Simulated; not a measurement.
**Two runs on Ti**

System: Ti (Fmmm, 1 atom in the cell).
Method of run 1: DFT PBE, scalar-relativistic, plane waves, PAW, PAW set soft_1, no spin polarisation.

The structure derives from an entry of the Crystallography Open Database. Text and figures count atoms from 1; the logs count them from 0 in places.

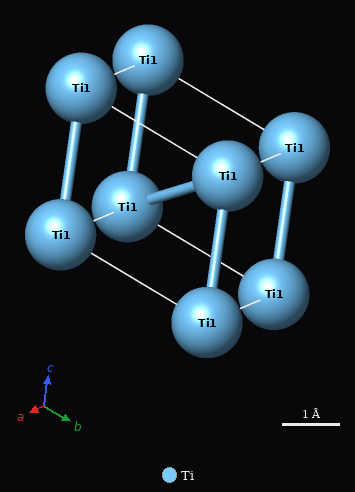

The input geometry (ball-and-stick view of the cell of the calculation, seen slightly off an axis; atoms are numbered from 1 in the order of the input).

### Input, run 1
```yaml
crystal:
  lattice:
    - [-1.8066566543, 1.8066566543, 1.7089995379]
    - [1.8066566543, -1.8066566543, 1.7089995379]
    - [1.4485805607, 1.4485805607, -1.7089995379]
  atoms:
    - { symbol: Ti, position: [0.0, 0.0, 0.0] }
basis:
  ecutwfc: 520.0
kpoints:
  mp_grid: { grid: [20, 20, 20] }
hamiltonian:
  xc: pbe
  pseudopotentials: { kind: paw, paw: { folder: soft_1 } }
scf:
  occupations: { method: gaussian, width: 0.15 }
output:
  forces: true
  stress: true
  eigenvalues: true
  write_density: true
  write_potential: true
  elf: true
  volumetric_format: npy
```

Command:
```bash
dft run input.yaml --threads 1 --pin off --max-ram 2048MiB --backend cpu --events-out ev --progress --plain --runs-dir out
```

Hardware: 1 thread of Arm Neoverse N1, 98 GiB of memory available, shared host.

### Output, shortened to warnings, some set-up lines, iterations and results (run 1)
```
Basis set: ecut = 520 eV, 477 PW (Γ), exchange–correlation on 48×48×40 points (8 copies of the dense FFT grid, shifted against one another)
Symmetry: 8 space group operations
k-points: 1166 of 8000
Initial density: superposition of atomic densities (chi_scale 0.1, normalization cell)
[...]
SCF iter   1: F=—  HF=-2499.631924 eV  |F-HF|=—  |Δ(HF+E_count)|=         —  Δρ=4.84e-2  dr2=4.49e-1  ethr=3.10e-3  ⟨swp⟩=4.4  Hψ=62247  notcnv=0
SCF iter   2: F=—  HF=-2499.505799 eV  |F-HF|=—  |Δ(HF+E_count)|=   1.26e-1  Δρ=1.64e-2  dr2=5.30e-2  ethr=3.10e-3  ⟨swp⟩=2.0  Hψ=25165  notcnv=0  defer=15
SCF iter   3: F=—  HF=-2499.491374 eV  |F-HF|=—  |Δ(HF+E_count)|=   1.44e-2  Δρ=3.61e-3  dr2=1.19e-3  ethr=4.42e-4  ⟨swp⟩=2.3  Hψ=18905  notcnv=0  defer=15
SCF iter   4: F=—  HF=-2499.491916 eV  |F-HF|=—  |Δ(HF+E_count)|=   5.42e-4  Δρ=9.85e-4  dr2=1.34e-4  ethr=9.89e-6  ⟨swp⟩=2.7  Hψ=20975  notcnv=0  defer=15
SCF iter   5: F=—  HF=-2499.491907 eV  |F-HF|=—  |Δ(HF+E_count)|=   8.23e-6  Δρ=1.80e-4  dr2=3.60e-6  ethr=1.12e-6  ⟨swp⟩=2.1  Hψ=14171  notcnv=0  defer=15
SCF iter   6: F=—  HF=-2499.491907 eV  |F-HF|=—  |Δ(HF+E_count)|=   6.70e-7  Δρ=8.72e-6  dr2=5.74e-9  ethr=8.33e-10  ⟨swp⟩=5.3  Hψ=59345  notcnv=0
SCF iter   7: F=-2499.491907 eV  HF=-2499.491907 eV  |F-HF|=9.61e-10  |Δ(HF+E_count)|=   2.78e-9  Δρ=2.75e-6  dr2=1.26e-9  ethr=4.78e-11  ⟨swp⟩=3.9  Hψ=51536  notcnv=0
SCF 1 converged in 7 iterations: F = -2499.491907 eV  dr2 = 1.26e-9
SCF converged after 7 iterations
Free energy (F): -2499.491907 eV
Harris-Foulkes:  -2499.491907 eV  (|F-HF|=9.61e-10)
Internal energy: -2499.467253 eV  (E = F + TS)
E sigma→0 (E₀):  -2499.479580 eV
Entropy (-TS):   -0.024654 eV (-24.654 meV/atom)
Fermi energy:    12.553794 eV
--- Per-component energies (eV) ---
  E_band       = -163.641353
  E_kinetic    = 281.267111
  E_local      = -900.296200  (includes V_loc(G=0)·N_el)
  E_nonlocal   = 61.010978
  E_hartree    = 356.914762
  E_xc         = -115.889258
  E_vxc        = -145.096221  (∫ρ·V_xc dr)
  E_paw        = -1042.456232  (= ΣΔE_a)
  E_vpaw       = -174.357853  (= ΣTr[D̂ρ^β])
  E_aug_tail   = -0.000029  (compensation charges beyond the density's cutoff)
  E_ewald      = -1140.018386
  E_smearing   = -0.024654  (= −TS)
  E_closure    = 0.000000  (closes the sum)
  Σ components = -2499.491907   (vs F -2499.491907, Δ=0.00e0)
--- Forces (eV/Å), atoms counted from 1 ---
  atom   1  Ti     0.00000000     0.00000000     0.00000000
  max |Σ_I F_I| component: 3.08e-33 eV/Å
--- Stress (GPa, compression-positive) ---
       -5.308566       5.477056       0.000000
        5.477056      -5.308566       0.000000
        0.000000       0.000000      -1.004519
  P = ⅓ Tr σ = -3.8739 GPa (-38.739 kbar)
```

The input of run 2 differs as follows (lines with − go, lines with + come):
```diff
-  ecutwfc: 520.0
+  ecutwfc: "18.4 Ry"
-  mp_grid: { grid: [20, 20, 20] }
+  mp_grid: { grid: [13, 13, 13] }
-  write_density: true
-  write_potential: true
-  elf: true
-  volumetric_format: npy
```

Predict how the results change.

The free energy of run 2 is 487.3 meV per atom higher, the joint effect of these numerical settings. The pressure goes from −3.87 to −3.56 GPa. The number of SCF iterations is the same. The irreducible k-points go from 1166 to 343. The plane waves at Γ go from 477 to 171. On the same kind of shared host run 2 took about 0.12 times as long.

### Output, shortened to warnings, some set-up lines, iterations and results (run 2)
```
Warning: basis.ecutwfc = 250.34475346308957 eV is below the records' recommended 420 eV, and the density's cutoff is lower with it unless basis.ecutrho_ratio is high enough to keep the records' density cutoff: compare with a run at a higher cutoff
Basis set: ecut = 250.34475346308957 eV, 171 PW (Γ), exchange–correlation on 32×32×30 points (8 copies of the dense FFT grid, shifted against one another)
Symmetry: 8 space group operations
k-points: 343 of 2197
Initial density: superposition of atomic densities (chi_scale 0.1, normalization cell)
[...]
SCF iter   1: F=—  HF=-2499.218930 eV  |F-HF|=—  |Δ(HF+E_count)|=         —  Δρ=5.94e-2  dr2=6.28e-1  ethr=3.10e-3  ⟨swp⟩=3.9  Hψ=15886  notcnv=0
SCF iter   2: F=—  HF=-2499.009267 eV  |F-HF|=—  |Δ(HF+E_count)|=   2.10e-1  Δρ=1.76e-2  dr2=5.75e-2  ethr=3.10e-3  ⟨swp⟩=2.8  Hψ=8846  notcnv=0  defer=6
SCF iter   3: F=—  HF=-2499.002410 eV  |F-HF|=—  |Δ(HF+E_count)|=   6.86e-3  Δρ=5.02e-3  dr2=1.94e-3  ethr=4.79e-4  ⟨swp⟩=3.0  Hψ=6831  notcnv=0  defer=6
SCF iter   4: F=—  HF=-2499.004598 eV  |F-HF|=—  |Δ(HF+E_count)|=   2.19e-3  Δρ=1.28e-3  dr2=1.87e-4  ethr=1.62e-5  ⟨swp⟩=2.6  Hψ=5100  notcnv=0  defer=6
SCF iter   5: F=—  HF=-2499.004624 eV  |F-HF|=—  |Δ(HF+E_count)|=   2.58e-5  Δρ=1.06e-4  dr2=5.73e-7  ethr=1.56e-6  ⟨swp⟩=2.4  Hψ=4864  notcnv=0  defer=6
SCF iter   6: F=—  HF=-2499.004630 eV  |F-HF|=—  |Δ(HF+E_count)|=   6.26e-6  Δρ=2.56e-5  dr2=9.61e-8  ethr=8.33e-10  ⟨swp⟩=5.0  Hψ=15132  notcnv=0
SCF iter   7: F=-2499.004630 eV  HF=-2499.004630 eV  |F-HF|=3.07e-10  |Δ(HF+E_count)|=   2.36e-8  Δρ=1.81e-6  dr2=5.27e-10  ethr=8.00e-10  ⟨swp⟩=2.0  Hψ=12240  notcnv=0
SCF 1 converged in 7 iterations: F = -2499.004630 eV  dr2 = 5.27e-10
SCF converged after 7 iterations
Free energy (F): -2499.004630 eV
Harris-Foulkes:  -2499.004630 eV  (|F-HF|=3.07e-10)
Internal energy: -2498.980458 eV  (E = F + TS)
E sigma→0 (E₀):  -2498.992544 eV
Entropy (-TS):   -0.024172 eV (-24.172 meV/atom)
Fermi energy:    12.554717 eV
--- Per-component energies (eV) ---
  E_band       = -165.896369
  E_kinetic    = 283.631958
  E_local      = -899.427392  (includes V_loc(G=0)·N_el)
  E_nonlocal   = 60.253504
  E_hartree    = 356.054721
  E_xc         = -116.442344
  E_vxc        = -145.802247  (∫ρ·V_xc dr)
  E_paw        = -1043.032345  (= ΣΔE_a)
  E_vpaw       = -176.662254  (= ΣTr[D̂ρ^β])
  E_aug_tail   = -0.000172  (compensation charges beyond the density's cutoff)
  E_ewald      = -1140.018386
  E_smearing   = -0.024172  (= −TS)
  E_closure    = 0.000000  (closes the sum)
  Σ components = -2499.004630   (vs F -2499.004630, Δ=0.00e0)
--- Forces (eV/Å), atoms counted from 1 ---
  atom   1  Ti     0.00000000     0.00000000    -0.00000000
  max |Σ_I F_I| component: 3.08e-33 eV/Å
--- Stress (GPa, compression-positive) ---
       -4.934086       6.081986       0.000000
        6.081986      -4.934086       0.000000
        0.000000       0.000000      -0.811424
  P = ⅓ Tr σ = -3.5599 GPa (-35.599 kbar)
```

### The two runs side by side

| quantity | run 1 | run 2 |
| --- | --- | --- |
| outcome | converged | converged |
| free energy per atom (eV) | −2499.4919 | −2499.0046 |
| energy per atom, smearing taken to zero (eV) | −2499.4796 | −2498.9925 |
| gap on the mesh (eV) | 0.00 | 0.00 |
| pressure (GPa) | −3.87 | −3.56 |
| largest force (eV/Å) | 0.000 | 0.000 |
| SCF iterations | 7 | 7 |
| irreducible k-points | 1166 | 343 |
| plane waves at Γ | 477 | 171 |
| wall time (shared host) | 38 s | 4.4 s |

For run 2: These settings are looser than, or depart from, a standard set-up, so the numbers are not reference values for this system. Warnings: the cutoff is below the recommended one.
